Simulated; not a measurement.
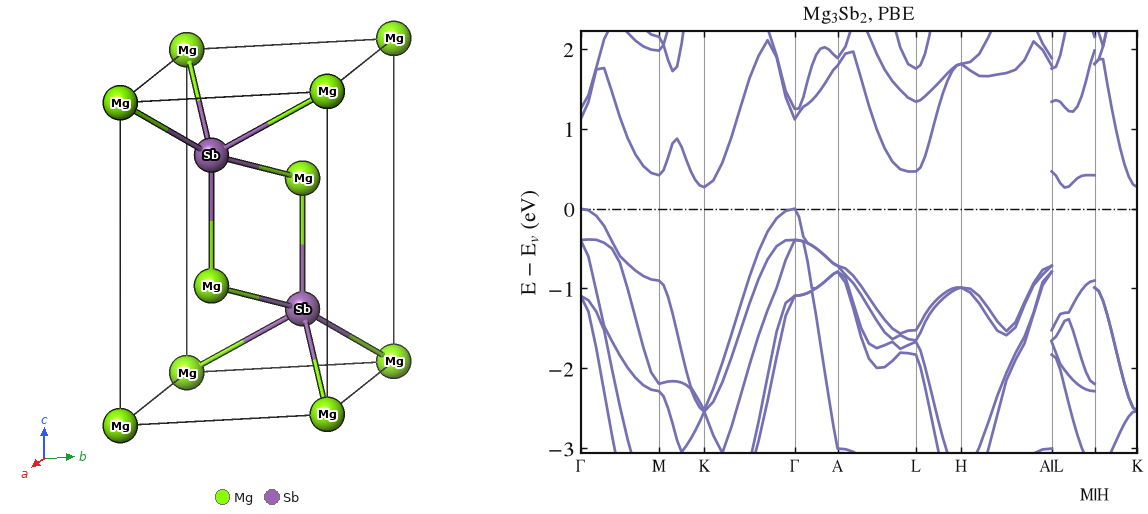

Band structure of Mg₃Sb₂, space group P-3m1 (No. 164), 5 atoms in the cell, beside the structure. DFT, PBE, plane waves, PAW, no spin polarisation, 6×6×4 k mesh, 420 eV cutoff, Fermi-Dirac smearing of 0.02 eV. Energies are counted from the top of the valence band.

The bands leave a gap. The gap along this path is 0.26 eV and indirect, from the valence-band top at Γ to the conduction-band bottom between L and M; the smallest direct gap is 1.12 eV, at Γ. The top valence level at Γ is a single band, not degenerate (spin aside). The top valence band spans 2.5 eV and the lowest conduction band 1.8 eV. The direct gaps are 2.79 eV at K, 1.32 eV at M and 2.80 eV at H.

Spin-orbit coupling is left out, which matters for Sb.

The PBE band structure behind this (5 atoms in its input) took 5.4 s (wall time) on 2 threads (processor not recorded). The program was a development build.
